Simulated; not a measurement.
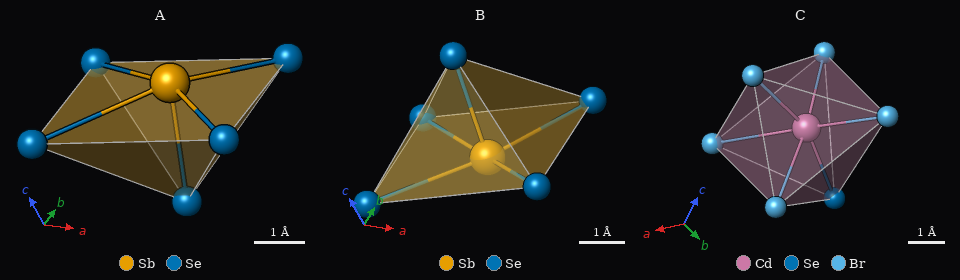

Coordination polyhedra in CdSb2Se3Br2 (C2/m). The shape measure S (0 to 100) is the computed least-squares distance from an ideal polyhedron; S = 0 means ideal. Origin: coordinates from a relaxation with DFT, PBE-D3(BJ), plane waves, PAW.

> Which coordination does each panel show?

A. Sb1 site, SbSe5: a clearly distorted square pyramid (coordination number 5, S = 1.18; next best trigonal bipyramid, S = 11.0); mean bond 2.88 Å.
B. Sb2 site, SbSe5: a slightly distorted square pyramid (coordination number 5, S = 0.40; next best trigonal bipyramid, S = 9.1); mean bond 2.85 Å.
C. CdSeBr5: a slightly distorted octahedron (coordination number 6, S = 0.49; next best trigonal prism, S = 15.1); mean bond 2.81 Å.

Timing: the PBE-D3(BJ) relaxation behind this (16 atoms in its input) took 1.9 min of wall time on one NVIDIA H100 GPU, with 2 threads of AMD EPYC 7R13 (Zen 3). The host was shared, and the program was a development build.
